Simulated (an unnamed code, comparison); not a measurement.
System: LiNbO₃ (ferroelectric R3c), space group R3c (No. 161).

Method: density functional and related methods for the ideal system with static nuclei, beside a published experiment (unnamed code).

The measurement: XRD, Rietveld refinement; near-stoichiometric crystal grown by HTTSSG with K2O flux.

Settings: LDA: 420 eV, k mesh 6×6×6, own relaxed cell; PBE: 420 eV, k mesh 6×6×6, own relaxed cell; PBE+D3(BJ): 420 eV, k mesh 6×6×6, own relaxed cell; PBEsol: 420 eV, k mesh 6×6×6, own relaxed cell; r2SCAN: 500 eV, k mesh 6×6×6, own relaxed cell.

Predict the lattice constant a (R3c, standard setting, hexagonal axes) by several levels of theory beside the measured value. The cases: LDA; PBE; PBE+D3(BJ); PBEsol; r2SCAN.

The measured value is 5.1428 Å. Nearest: r2SCAN. From nearest to farthest: r2SCAN 5.137 (−0.1 %); PBEsol 5.135 (−0.2 %); PBE+D3(BJ) 5.131 (−0.2 %); PBE 5.190 (+0.9 %); LDA 5.068 (−1.5 %) (values in Å). The measurement lies within the span of the levels: LDA falls short and PBE overshoots, the usual pattern of over- and underbinding.

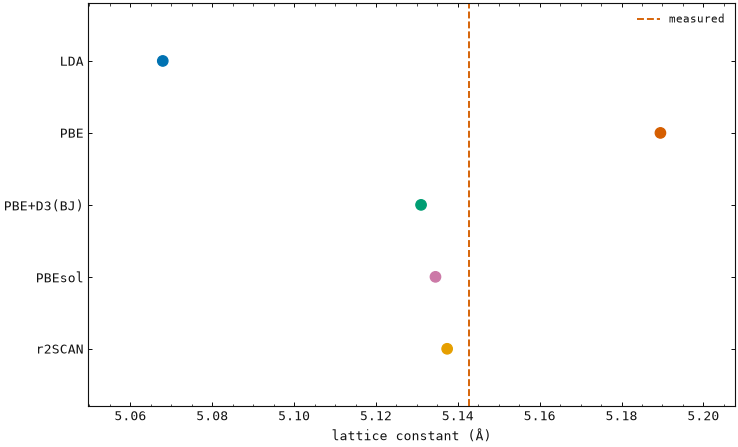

Caveats: about the measurement: near-stoichiometric control crystal grown from K2O-containing melt; no uncertainty given; about the measurement and the calculation: same hexagonal axis of the same R3c phase; measured on a near-stoichiometric crystal, computed with static nuclei; runs made as convergence tests (coarser mesh, lower cutoff, thinner slab) are left out here.

Notes kept with the whole set of runs made for this paper; some concern runs or levels that aren't shown here:
- Warning in the output of PBE, cutoff lowered to 240 eV probe on 6×6×6, PBE, cutoff lowered to 240 eV prerelax on 6×6×6, PBE, cutoff lowered to 240 eV relax on 6×6×6, PBE, cutoff lowered to 240 eV tight on 6×6×6: Warning: basis.ecutwfc = 240 eV is below the records' recommended 420 eV, and the density's cutoff is lower with it unless basis.ecutrho_ratio is high enough to keep the records' density cutoff: compare with a run at a higher cutoff
- The levels marked 'coarse k mesh' or 'cutoff lowered' are unconverged on purpose, to show what the saving costs.
- The runs used are flagged as follows: the cutoff lies below the one recommended for the datasets (PBE, cutoff lowered to 240 eV probe on 6×6×6, PBE, cutoff lowered to 240 eV prerelax on 6×6×6, PBE, cutoff lowered to 240 eV relax on 6×6×6, PBE, cutoff lowered to 240 eV tight on 6×6×6).
- Finished on this crystal but giving none of the quantities compared: PBEsol+SOC, G0W0 on PBE, dielectric-dependent PBE0.

Wall-clock times with 10 atoms in the input, where recorded: PBE single point (3 runs), 3.2 to 31 s each on 1 to 4 threads; PBEsol single point, 8.7 s on 2 threads; LDA cell relaxation, 42 s on 4 threads; PBE+D3(BJ) cell relaxation, 44 s on 4 threads; r2SCAN cell relaxation, 55 s on 4 threads; PBEsol cell relaxation, 1.7 min on 2 threads; PBE cell relaxation (6 runs), 26 s to 3.6 min each on 1 to 4 threads. They ran on various AMD EPYC, Arm Neoverse and Intel Xeon processors. Launch command of the longest: `dft run input.yaml --threads 1 --pin off --max-ram 2560MiB --backend cpu --events-out ev --progress --plain --runs-dir out`. The times give a sense of scale, and aren't a controlled comparison. The hosts were shared, and the unnamed code was a development build.
